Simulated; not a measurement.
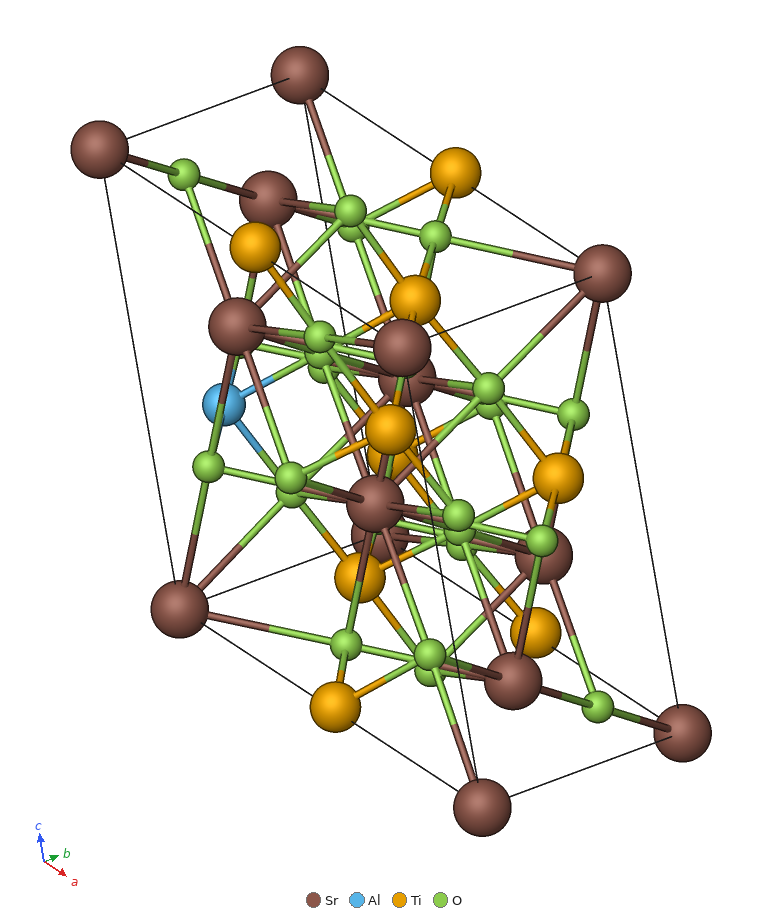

The figure gives a ball-and-stick picture of the atoms, viewed slightly off an axis. The simulation cell is outlined; an atom on or near a face, edge or corner is repeated at each equivalent position.

What structure is drawn here?

- The stoichiometry is Sr7Ti6AlO21.
- The symmetry is that of R-3 (No. 148), on a rhombohedral (trigonal R) lattice.
- Cell content 7 Sr, 6 Ti, 1 Al, 21 O; Z = 1.
- Each Sr atom is coordinated by twelve O in a cuboctahedral arrangement. Each Al atom is coordinated by six O in an octahedral arrangement. Ti is linked to six O in an octahedral arrangement.
- Neighbours within bonding distance: O 6.
- The bonds build a three-dimensional framework.

Starting structure: a structure listed in the Materials Project, repeated into a supercell with a point defect put in. The atoms were relaxed in a fixed cell with DFT PBEsol, scalar-relativistic, plane waves, PAW.

Time and hardware: a run of the PBEsol relaxation behind this (35 atoms in its input) took 1.7 min on 8 threads of Arm Neoverse V2, with a peak memory of 2.6 GiB. The host was shared, so the time is rough. The program was a development build.
